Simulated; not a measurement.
System: SiO₂, space group I4/mmm (No. 139).

The given structure:
```
Si O
1.0
    -4.48592    4.48592    2.62533
     4.48592   -4.48592    2.62533
     4.48592    4.48592   -2.62533
Si O
4 8
Cartesian
  1.5872 1.5872 0.0000
  -2.8987 2.8987 2.6253
  2.8987 -2.8987 2.6253
  2.8987 2.8987 2.6253
  2.2430 2.2430 1.3127
  2.2430 -2.2430 1.3127
  -2.2430 2.2430 1.3127
  2.2430 2.2430 -1.3127
  1.8788 0.0000 0.0000
  0.0000 7.0930 0.0000
  0.0000 1.8788 0.0000
  7.0930 0.0000 0.0000
```

Method: perturbation theory at the zone centre of a relaxed insulator, optical modes (intensities summed over a level), dielectric tensors and Born charges, a negative frequency is imaginary, spin-unpolarised plane waves. Level: PBEsol.

periodic directions 3; potentials PAW; wave cutoff 420 eV; k mesh 4×4×4.

What does the calculation give for the infrared spectrum of the zone-centre phonons?

Three modes are imaginary, the softest at 81.3i cm⁻¹, so the structure is dynamically unstable. The strongest infrared line is at 1093.1 cm⁻¹, followed by 1115.7 (53 % of it), 404.5 (25 % of it) and 410.1 (13 % of it).

| frequency (cm⁻¹) | degeneracy | infrared ((debye/Å)²/amu) |
| --- | --- | --- |
| −81.3 | 1 | 0.005 |
| −72.1 | 1 | 0 |
| −55.4 | 1 | 0 |
| 86.2 | 1 | 0 |
| 241.8 | 1 | 0 |
| 267.7 | 2 | 0.019 |
| 271.2 | 2 | 0 |
| 307.4 | 1 | 0 |
| 315.7 | 2 | 0.682 |
| 322.4 | 1 | 0 |
| 342.2 | 1 | 0 |
| 404.5 | 2 | 33 |
| 410.1 | 1 | 17.5 |
| 426.2 | 1 | 0 |
| 534.2 | 1 | 0 |
| 668.7 | 2 | 2.34 |
| 750.3 | 2 | 0 |
| 758.1 | 1 | 0 |
| 758.3 | 1 | 0 |
| 1093.1 | 2 | 131 |
| 1094.1 | 1 | 0 |
| 1114.2 | 1 | 0 |
| 1115.7 | 1 | 69.3 |
| 1209.1 | 1 | 0 |
| 1218.1 | 2 | 0.638 |

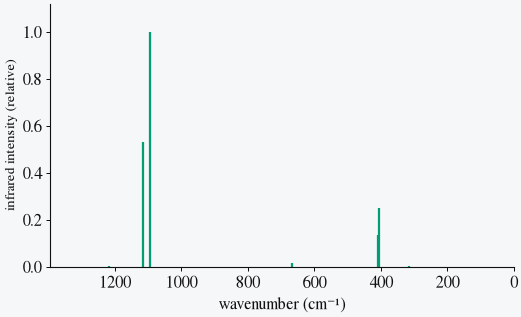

The spectrum is scaled to its strongest line. These are zero-field (TO) frequencies; inactive modes don't show. Modes with imaginary frequency are left out of the spectrum.

Limits of the calculation: empty bands loosely converged; reference bands not vouched for.

The PBEsol phonon run behind this took 28 s of wall time on one NVIDIA H100 GPU, with 2 threads of AMD EPYC 7R13 (Zen 3). The host was shared, and the program was a development build.
